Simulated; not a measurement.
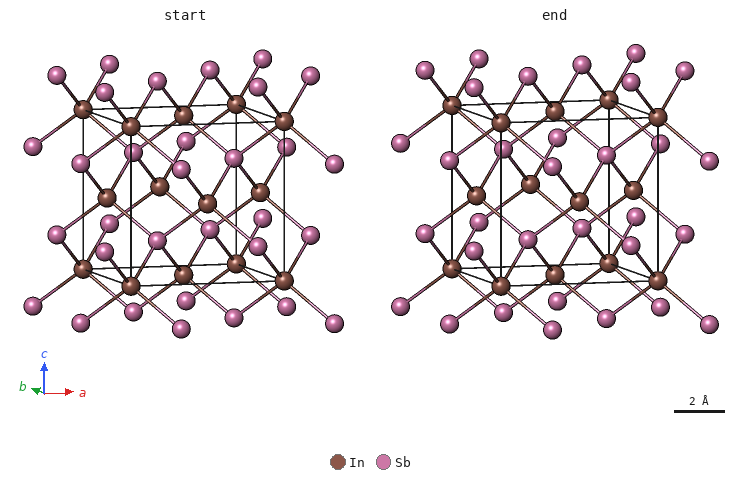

The structure of solid InSb (set up in F-43m) before (left) and after (right) a relaxation, at one scale.

The picture is a ball-and-stick view of the conventional cell (4 times the calculation's cell), seen slightly off an axis. Lengths and directions refer to the drawn axes.

Theory: DFT PBE, scalar-relativistic, plane waves, PAW.

Input file:
```yaml
crystal:
  lattice:
    - [0.0, 3.2391, 3.2391]
    - [3.2391, 0.0, 3.2391]
    - [3.2391, 3.2391, 0.0]
  atoms:
    - { symbol: In, position: [0.0, 0.0, 0.0] }
    - { symbol: Sb, position: [0.75, 0.75, 0.75] }
basis:
  ecutwfc: 420
kpoints:
  mp_grid: { grid: [12, 12, 12] }
hamiltonian:
  xc: pbe
scf:
  occupations: { method: gaussian, width: 0.1 }
output:
  forces: true
  stress: true
  eigenvalues: true
relax:
  adjacent_minimum: "off"
  f_tol: 0.005
  max_steps: 80
  cell: { stress_tol: 0.05 }
```

Command:
```bash
dft run input.yaml --threads 2 --pin off --max-ram 5120MiB --backend cpu --events-out ev --progress --plain --runs-dir out
```

Q: Summarise the run.

A: No atom moves by more than 0.005 Å relative to the cell. The volume changes by +7.4 %, with a = b = c 6.478 → 6.635 Å (+2.4 %). Among the contacts that change: In1–Sb2 2.805 → 2.873 Å. The space group stays F-43m (No. 216). The energy falls by 23.1 meV per atom in 3 accepted moves (4 points after the start). All forces vanish by symmetry, so only the cell relaxes. The pressure goes from 3.14 to 0.00 GPa. The SCF was repeated once at an unchanged geometry on a basis and grid sized afresh for the cell, which shifted the energy by 0.4 meV per atom at most.
